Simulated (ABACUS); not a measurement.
Run report: ZnS, geometry relaxation (part 2 of 2)

Continued. System: ZnS (F-43m, 2 atoms in the cell). Method: Kohn-Sham DFT of a periodic cell, rSCAN, SG15 ONCV 1.2 PBE, no spin polarisation (ABACUS 3.10.1); cutoff 1319.75 eV, 6×6×6 k-mesh, fermi-dirac of 0.05 eV. The structure derives from an entry of the Crystallography Open Database.

Geometry of the input (Å; fractional positions):
```
0.0000  2.7020  2.7020
2.7020  0.0000  2.7020
2.7020  2.7020  0.0000
Zn 0.2500  0.2500  0.2500
S  0.0000  0.0000  0.0000
```

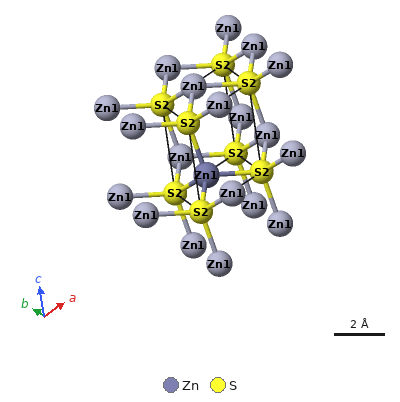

Figure 1. The geometry at step 1 of the log (ball-and-stick view of the cell of the calculation, seen slightly off an axis; neighbours outside the cell are drawn fainter; atoms are numbered from 1 in the order of the input).

### What the program printed, continued
```
 SETUP K-POINTS
                                    nspin = 1
                   Input type of k points = Monkhorst-Pack(Gamma)
                                   nkstot = 216
                       right hand lattice = 1
(for reciprocal lattice: )
                             BRAVAIS TYPE = 2
                     BRAVAIS LATTICE NAME = 02. Cubic I (body-centered)
                                    ibrav = 2
                       right hand lattice = 1
(for k-lattice: )
                             BRAVAIS TYPE = 2
                     BRAVAIS LATTICE NAME = 02. Cubic I (body-centered)
                                    ibrav = 2
                       right hand lattice = 1
                        ROTATION MATRICES = 48
                               nkstot_ibz = 16
K-POINTS REDUCTION ACCORDING TO SYMMETRY
     IBZ    DIRECT_X    DIRECT_Y    DIRECT_Z  WEIGHT  ibz2bz
       1  0.00000000  0.00000000  0.00000000  0.0046       0
       2  0.16666667  0.16666667  0.16666667  0.0370       1
       3  0.33333333  0.33333333  0.33333333  0.0370       2
       4  0.50000000  0.50000000  0.50000000  0.0185       3
       5  0.16666667  0.16666667  0.00000000  0.0278       7
       6  0.33333333  0.33333333  0.16666667  0.1111       8
       7  0.50000000  0.50000000  0.33333333  0.1111       9
       8  0.50000000  0.33333333  0.33333333  0.1111      10
       9  0.33333333  0.16666667  0.16666667  0.0556      11
      10  0.33333333  0.33333333  0.00000000  0.0278      14
      11  0.50000000  0.50000000  0.16666667  0.1111      15
      12 -0.33333333  0.33333333  0.33333333  0.0556      16
      13  0.50000000  0.50000000  0.00000000  0.0139      21
      14  0.50000000  0.33333333  0.16666667  0.1111      51
      15  0.50000000  0.33333333 -0.33333333  0.1111      52
      16  0.50000000  0.33333333 -0.16666667  0.0556      58

                               nkstot now = 16
[... K-POINTS DIRECT COORDINATES: 16 rows ...]

           k-point number in this process = 4
       minimum distributed K point number = 4
[... stars of the k points ...]

[... K-POINTS CARTESIAN COORDINATES: 4 rows ...]

[... K-POINTS DIRECT COORDINATES: 4 rows ...]

 SETUP PLANE WAVES FOR WAVE FUNCTIONS
     energy cutoff for wavefunc (unit:Ry) = 97
              fft grid for wave functions = [ 45, 45, 45 ]
                    number of plane waves = 5029
                         number of sticks = 379

 PARALLEL PW FOR WAVE FUNCTIONS
     PROC   COLUMNS(POT)             PW
        1            379           5029
 --------------- sum -------------------
        1            379           5029

 SETUP NONLOCAL PSEUDOPOTENTIALS IN PLANE WAVE BASIS
 Zn non-local projectors:
 projector 1 L=0
 projector 2 L=0
 projector 3 L=1
 projector 4 L=1
 projector 5 L=2
 projector 6 L=2
 S non-local projectors:
 projector 1 L=0
 projector 2 L=0
 projector 3 L=1
 projector 4 L=1
      TOTAL NUMBER OF NONLOCAL PROJECTORS = 26

 Init Non-Local PseudoPotential table :
 Init Non-Local-Pseudopotential done.

                                     npwx = 4315

 -------------------------------------------
 SELF-CONSISTENT
 -------------------------------------------
                                 init_chg = atomic

 PW ALGORITHM --------------- ION=   1  ELEC=   1--------------------------------
 Notice: Threshold on eigenvalues was too large.
 hsover_error=0.26 > DRHO=0.0880893
 Origin diag ethr = 0.01
 New diag ethr = 0.000338805

 Density error is 0.0759009579986
                          Error Threshold = 0.000338805133294
----------------------------------------------------------
     Energy           Rydberg                 eV
----------------------------------------------------------
 E_KohnSham     -421.0735317894      -5728.9993093194
 E_Harris       -425.1794850049      -5784.8636687727
 E_Fermi        0.5561790448         7.5672041171
----------------------------------------------------------

 PW ALGORITHM --------------- ION=   1  ELEC=   2--------------------------------

 Density error is 0.0190648179085
                          Error Threshold = 0.000291926761533
----------------------------------------------------------
     Energy           Rydberg                 eV
----------------------------------------------------------
 E_KohnSham     -421.1310602035      -5729.7820235491
 E_Harris       -418.5337305325      -5694.4435404386
 E_Fermi        0.6138951281         8.3524717166
----------------------------------------------------------

 PW ALGORITHM --------------- ION=   1  ELEC=   3--------------------------------

 Density error is 0.00119146112827
                          Error Threshold = 7.33262227251e-05
----------------------------------------------------------
     Energy           Rydberg                 eV
----------------------------------------------------------
 E_KohnSham     -421.1514633664      -5730.0596228215
 E_Harris       -421.2215998895      -5731.0138791740
 E_Fermi        0.6248689519         8.5017782492
----------------------------------------------------------

 PW ALGORITHM --------------- ION=   1  ELEC=   4--------------------------------

 Density error is 7.71447313434e-05
                          Error Threshold = 4.58254280104e-06
----------------------------------------------------------
     Energy           Rydberg                 eV
----------------------------------------------------------
 E_KohnSham     -421.1520494176      -5730.0675964567
 E_Harris       -421.0762682567      -5729.0365408678
 E_Fermi        0.6263233286         8.5215660593
----------------------------------------------------------

 PW ALGORITHM --------------- ION=   1  ELEC=   5--------------------------------

 Density error is 8.56099744549e-06
                          Error Threshold = 2.96710505167e-07
----------------------------------------------------------
     Energy           Rydberg                 eV
----------------------------------------------------------
 E_KohnSham     -421.1520551054      -5730.0676738441
 E_Harris       -421.1560069927      -5730.1214420290
 E_Fermi        0.6269796750         8.5304961100
----------------------------------------------------------

 PW ALGORITHM --------------- ION=   1  ELEC=   6--------------------------------

 Density error is 4.59214511898e-07
                          Error Threshold = 3.29269132519e-08
----------------------------------------------------------
     Energy           Rydberg                 eV
----------------------------------------------------------
 E_KohnSham     -421.1520656858      -5730.0678177973
 E_Harris       -421.1571371807      -5730.1368190245
 E_Fermi        0.6273797573         8.5359395096
----------------------------------------------------------

 PW ALGORITHM --------------- ION=   1  ELEC=   7--------------------------------

 Density error is 3.66859933777e-08
                          Error Threshold = 1.76620966114e-09
----------------------------------------------------------
     Energy           Rydberg                 eV
----------------------------------------------------------
 E_KohnSham     -421.1520658869      -5730.0678205334
 E_Harris       -421.1557917266      -5730.1185131836
 E_Fermi        0.6273549047         8.5356013720
----------------------------------------------------------

 PW ALGORITHM --------------- ION=   1  ELEC=   8--------------------------------

 Density error is 4.99774374595e-09
                          Error Threshold = 1.4109997453e-10
----------------------------------------------------------
     Energy           Rydberg                 eV
----------------------------------------------------------
 E_KohnSham     -421.1520659031      -5730.0678207532
 E_KS(sigma->0) -421.1520659031      -5730.0678207532
 E_Harris       -421.1506094384      -5730.0480045344
 E_band         -48.8417736719       -664.5264223637
 E_one_elec     -338.2506930830      -4602.1367783778
 E_Hartree      173.0953854636       2355.0835398115
 E_xc           -41.3533757931       -562.6415423213
 E_Ewald        -214.6433824906      -2920.3730398656
 E_entropy(-TS) -0.0000000000        -0.0000000000
 E_descf        0.0000000000         0.0000000000
 E_exx          0.0000000000         0.0000000000
 E_Fermi        0.6273511745         8.5355506200
----------------------------------------------------------

 charge density convergence is achieved
 final etot is -5730.0678208 eV
 EFERMI = 8.53555062 eV

 STATE ENERGY(eV) AND OCCUPATIONS    NSPIN == 1
 1/4 kpoint (Cartesian) = 0.0000 0.0000 0.0000 (4285 pws)
       1       -121.374     0.00925926
       2       -74.5224     0.00925926
       3       -74.5224     0.00925926
       4       -74.5224     0.00925926
       5       -6.51878     0.00925926
       6       0.483150     0.00925926
       7       0.483150     0.00925926
       8       0.483150     0.00925926
       9       0.983425     0.00925926
      10       0.983425     0.00925926
      11        7.17858     0.00925926
      12        7.17858     0.00925926
      13        7.17858     0.00925926
      14        9.77290    1.65599e-13
      15        14.1903    7.07706e-52
      16        14.1903    7.07706e-52
      17        14.1903    7.07706e-52

 2/4 kpoint (Cartesian) = 0.030848 0.030848 0.030848 (4315 pws)
       1       -121.374      0.0740741
       2       -74.5225      0.0740741
       3       -74.5224      0.0740741
       4       -74.5224      0.0740741
       5       -6.31488      0.0740741
       6       0.502992      0.0740741
       7       0.518879      0.0740741
       8       0.518879      0.0740741
       9       0.981992      0.0740741
      10       0.981992      0.0740741
      11        5.49787      0.0740741
      12        6.93166      0.0740741
      13        6.93166      0.0740741
      14        10.8906    2.59473e-22
      15        14.1211    2.25953e-50
      16        14.6002    1.55900e-54
      17        14.6002    1.55900e-54

 3/4 kpoint (Cartesian) = 0.061697 0.061697 0.061697 (4275 pws)
       1       -121.374      0.0740741
       2       -74.5226      0.0740741
       3       -74.5224      0.0740741
       4       -74.5224      0.0740741
       5       -5.85557      0.0740741
       6       0.579035      0.0740741
       7       0.579035      0.0740741
       8       0.695267      0.0740741
       9       0.995799      0.0740741
      10       0.995799      0.0740741
      11        3.21191      0.0740741
      12        6.49893      0.0740741
      13        6.49893      0.0740741
      14        11.1355    1.93642e-24
      15        14.8100    2.34575e-56
      16        14.8100    2.34575e-56
      17        15.5661    6.35712e-63

 4/4 kpoint (Cartesian) = 0.092545 0.092545 0.092545 (4314 pws)
       1       -121.374      0.0370370
       2       -74.5226      0.0370370
       3       -74.5224      0.0370370
       4       -74.5224      0.0370370
       5       -5.59216      0.0370370
       6       0.600976      0.0370370
       7       0.600976      0.0370370
       8        1.01382      0.0370370
       9        1.01382      0.0370370
      10        1.19928      0.0370370
      11        1.82651      0.0370370
      12        6.30363      0.0370370
      13        6.30363      0.0370370
      14        11.0015    1.41086e-23
      15        14.6620    2.26502e-55
      16        14.6620    2.26502e-55
      17        16.5741    5.58103e-72

------------------------------------------------------------------------------------------
 TOTAL-FORCE (eV/Angstrom)
------------------------------------------------------------------------------------------
                       Zn1         0.0000000000         0.0000000000         0.0000000000
                        S1         0.0000000000         0.0000000000         0.0000000000
------------------------------------------------------------------------------------------

----------------------------------------------------------------
 TOTAL-STRESS (KBAR)
----------------------------------------------------------------
        -2.0257026550         0.0000000000         0.0000000000
         0.0000000000        -2.0257026550        -0.0000000000
         0.0000000000        -0.0000000000        -2.0257026550
----------------------------------------------------------------
 TOTAL-PRESSURE: -2.025703 KBAR

 --------------------------------------------
 !FINAL_ETOT_IS -5730.0678207531673252 eV
 --------------------------------------------
```

### File opt.log
```
       Step          Energy          fmax
LBFGS:    0    -5730.067787        0.031357
LBFGS:    1    -5730.067821        0.024925
```

### Standard output
```
ABACUS v3.10.1

               Atomic-orbital Based Ab-initio Computation at UStc

 dft_functional readin is: MGGA_X_RSCAN+MGGA_C_RSCAN
 dft_functional in pseudopot file is: PBE
 Please make sure this is what you need
 dft_functional readin is: MGGA_X_RSCAN+MGGA_C_RSCAN
 dft_functional in pseudopot file is: PBE
 Please make sure this is what you need

%%%%%%%%%%%%%%%%%%%%%%%%%%%%%%%%%%%%%%%%%%%%%%%%%%%%%%%%%%%%%%%%%%%%%%%%%%%%%%%%%%%%%%%%%%%%%%%%%%%%%%%%%
 Warning: the number of valence electrons in pseudopotential > 12 for Zn: [Ar] 3d10 4s2
 Pseudopotentials with additional electrons can yield (more) accurate outcomes, but may be less efficient.
 If you're confident that your chosen pseudopotential is appropriate, you can safely ignore this warning.
%%%%%%%%%%%%%%%%%%%%%%%%%%%%%%%%%%%%%%%%%%%%%%%%%%%%%%%%%%%%%%%%%%%%%%%%%%%%%%%%%%%%%%%%%%%%%%%%%%%%%%%%%

 UNIFORM GRID DIM        : 45 * 45 * 45
 UNIFORM GRID DIM(BIG)   : 45 * 45 * 45
func,idMGGA_X_RSCAN 493
func,idMGGA_C_RSCAN 494
 ---------------------------------------------------------
 Self-consistent calculations for electrons
 ---------------------------------------------------------
 SPIN    KPOINTS         PROCESSORS  THREADS
 1       16              4           4
 ---------------------------------------------------------
 Use plane wave basis
 ---------------------------------------------------------
 ELEMENT NATOM       XC
 Zn      1
 S       1
 ---------------------------------------------------------
 Initial plane wave basis and FFT box
 ---------------------------------------------------------
 -------------------------------------------
 SELF-CONSISTENT :
 -------------------------------------------
 START CHARGE      : atomic
 ITER       ETOT/eV          EDIFF/eV         DRHO         DKIN
 DA1     -5.72899931e+03   0.00000000e+00   7.5901e-02   8.2694e-01
 DA2     -5.72978202e+03  -7.82714230e-01   1.9065e-02   3.9768e-01
 DA3     -5.73005962e+03  -2.77599272e-01   1.1915e-03   1.0217e-02
 DA4     -5.73006760e+03  -7.97363514e-03   7.7145e-05   2.0047e-03
 DA5     -5.73006767e+03  -7.73874042e-05   8.5610e-06   9.8442e-03
 DA6     -5.73006782e+03  -1.43953271e-04   4.5921e-07   2.5927e-04
 DA7     -5.73006782e+03  -2.73607600e-06   3.6686e-08   2.2507e-04
 DA8     -5.73006782e+03  -2.19759243e-07   4.9977e-09   1.9918e-04
----------------------------------------------------------------
 TOTAL-STRESS (KBAR)
----------------------------------------------------------------
        -2.0257026550         0.0000000000         0.0000000000
         0.0000000000        -2.0257026550        -0.0000000000
         0.0000000000        -0.0000000000        -2.0257026550
----------------------------------------------------------------
 TOTAL-PRESSURE: -2.025703 KBAR
```

### Trajectory as extended XYZ (Å, eV, eV/Å), 2 frames, from step=0 to step=1
```
2
Lattice="0.0000 2.7020 2.7020 2.7020 0.0000 2.7020 2.7020 2.7020 0.0000" Properties=species:S:1:pos:R:3:forces:R:3 step=0 energy=-5730.06779 pressure_GPa=-0.25
Zn    1.3510    1.3510    1.3510    0.0000   0.0000   0.0000
S     0.0000    0.0000    0.0000    0.0000   0.0000   0.0000
2
Lattice="0.0000 2.7014 2.7014 2.7014 0.0000 2.7014 2.7014 2.7014 0.0000" Properties=species:S:1:pos:R:3:forces:R:3 step=1 energy=-5730.06782 pressure_GPa=-0.20
Zn    1.3507    1.3507    1.3507    0.0000   0.0000   0.0000
S     0.0000    0.0000    0.0000    0.0000   0.0000   0.0000
```
